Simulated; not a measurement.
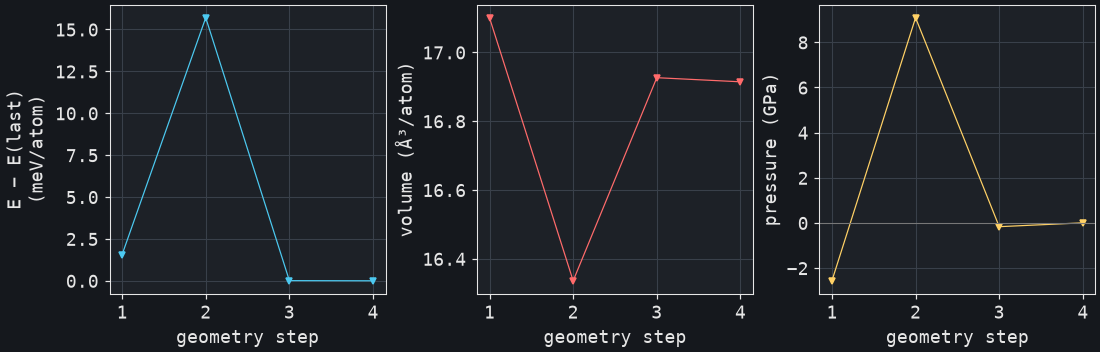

History of a geometry optimisation. Atoms and cell relax. A closing SCF on a freshly chosen basis isn't drawn.

```
crystal:
  lattice:
    - [5.15269884, 0.0, 0.0]
    - [0.0, 5.15269884, 0.0]
    - [0.0, 0.0, 5.15269884]
  atoms:
    - { symbol: Ir, position: [0.0, 0.0, 0.0] }
    - { symbol: Ir, position: [0.5, 0.5, 0.5] }
    - { symbol: Nb, position: [0.25, 0.0, 0.5] }
    - { symbol: Nb, position: [0.5, 0.75, 0.0] }
    - { symbol: Nb, position: [0.75, 0.0, 0.5] }
    - { symbol: Nb, position: [0.5, 0.25, 0.0] }
    - { symbol: Nb, position: [0.0, 0.5, 0.75] }
    - { symbol: Nb, position: [0.0, 0.5, 0.25] }
kpoints:
  mp_grid: { grid: [1, 1, 1], shift: [0, 0, 0] }
magnetization:
  spin_polarized: true
scf:
  occupations: { method: cold, width: 0.1951 }
hamiltonian:
  pseudopotentials: { kind: paw }
  xc: pbe
  hubbard: { sites: [{ species: Nb, l: d, u_eff: 8.0 }], double_counting: fll }
basis:
  ecutwfc: 420
output:
  forces: true
  stress: true
  eigenvalues: true
relax:
  max_steps: 40
  cell: {}
```

Command:
```bash
dft run input.yaml --threads 1 --pin off --max-ram 2560MiB --backend cpu --events-out ev --progress --plain --runs-dir out
```

How did the optimisation end?

The optimisation met its thresholds at geometry 4, counting the start as the first. The energy fell by about 1.6 meV/atom from the first step to the last. Step 2 went uphill and was rejected by the line search. All forces vanish by symmetry, so only the cell moves.

What happens to the cell?

The volume shrinks from 17.10 to 16.91 Å³ per atom (−1.1 %), overshooting to 16.34 at step 2, as the pressure goes from −2.6 GPa to about 0 GPa. The start was expanded.

Is anything amiss with this input?

Its settings were drawn outside the usual range, so the numbers aren't converged properties of the system.

Run time: the run behind this (8 atoms in its input) took 8.7 s (wall time) on one thread of Arm Neoverse V2, with a peak memory of 0.37 GiB. The host was shared, so the time is rough. The program was a development build.
